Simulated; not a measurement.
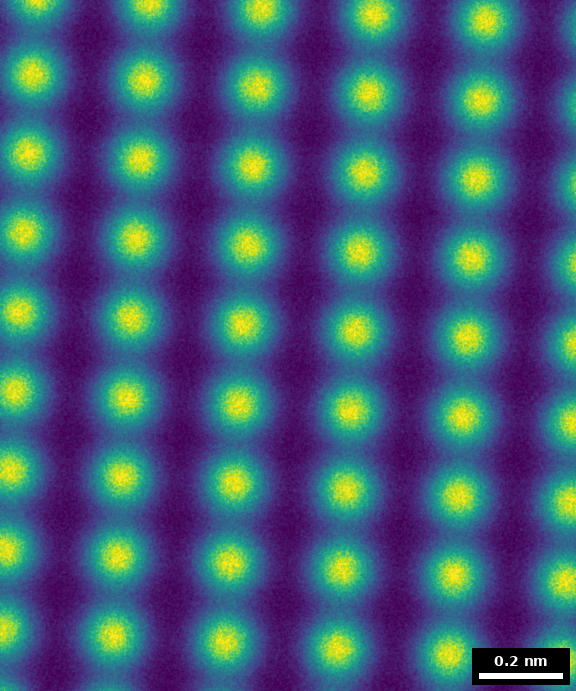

An image along [110] of one of the structures below (computed or model cells, partly hypothetical, each in its standard cell). Simulated incoherent Z contrast: every atom adds Z^1.7 spread by a probe of 1.21 Å full width; channelling and multiple scattering are left out. The probe carries 25 % of its weight in a tail 2.5 times as wide. Shot noise was added.

A. Ge
Space group Im-3m (No. 229). a = 3.297 Å, b = 3.297 Å, c = 3.297 Å, α = 90.00°, β = 90.00°, γ = 90.00°
```json
{"atom": "Ge", "site": "2a", "symmetry": "m-3m", "x": "0.0000", "y": "0.0000", "z": "0.0000"}
```

B. Ge
Space group Fd-3m:1 (No. 227). a = 5.826 Å, b = 5.826 Å, c = 5.826 Å, α = 90.00°, β = 90.00°, γ = 90.00°
```csv
atom,site,symmetry,x,y,z
Ge,8a,-43m,0.0000,0.0000,0.0000
```

C. Ge
Space group Pm-3m (No. 221). a = 2.730 Å, b = 2.730 Å, c = 2.730 Å, α = 90.00°, β = 90.00°, γ = 90.00°
```csv
atom,site,symmetry,x,y,z
Ge,1a,m-3m,0.0000,0.0000,0.0000
```

D. Rh
Space group P6/mmm (No. 191). a = 4.281 Å, b = 4.281 Å, c = 2.626 Å, α = 90.00°, β = 90.00°, γ = 120.00°
| atom | site | symmetry | x | y | z |
| --- | --- | --- | --- | --- | --- |
| Rh | 1a | 6/mmm | 0.0000 | 0.0000 | 0.0000 |
| Rh | 2d | -6m2 | 0.3333 | 0.6667 | 0.5000 |

Which structure was imaged?

C, Ge. Along [110] the projected cells are A 1.65 × 2.33 Å, 90°; B 3.57 × 3.57 Å, 109°; C 1.93 × 2.73 Å, 90°; D 2.63 × 3.71 Å, 90°. The image repeats as C does.

Structure C: the geometry given to an electronic-structure calculation, possibly off equilibrium; the starting structure was generated, so it need not be a known form of this composition.

Timing: 4 timed runs behind this took 1.3 to 7.4 s of wall time each, on 2 to 4 threads of Arm Neoverse V2 (where recorded). Some hosts were shared with other jobs. The program was a development build.
